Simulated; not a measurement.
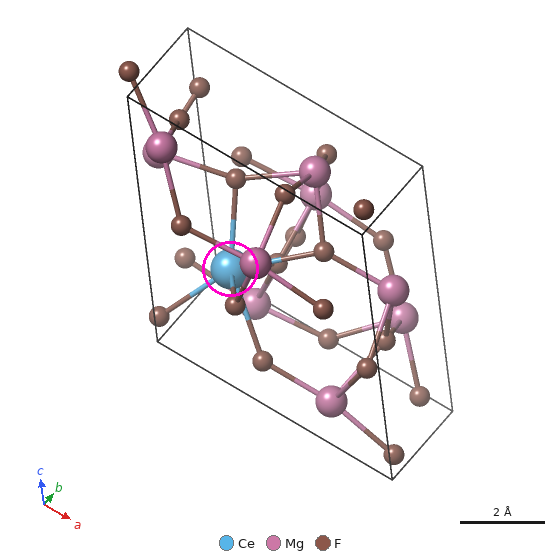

A ball-and-stick rendering, viewed slightly off an axis. Atoms at the boundary of the supercell (the box) are drawn once for each face, edge or corner they touch. The host is MgF2, in a cell of 24 sites, and the cell carries a charge of +1. A ring marks the defect's site.

### Identify the point defect.

Cerium on a magnesium site (a substitutional impurity). It is bonded to eight F at about 2.2 to 2.8 Å.

The atoms were relaxed in the host's cell with DFT PBEsol+U, scalar-relativistic, plane waves, PAW.

Timing: the PBEsol+U relaxation behind this (24 atoms in its input) took 2 min of wall time on 8 threads of Arm Neoverse V1, with a peak memory of 1.5 GiB. The machine was shared, so the time is rough. The program was a development build.
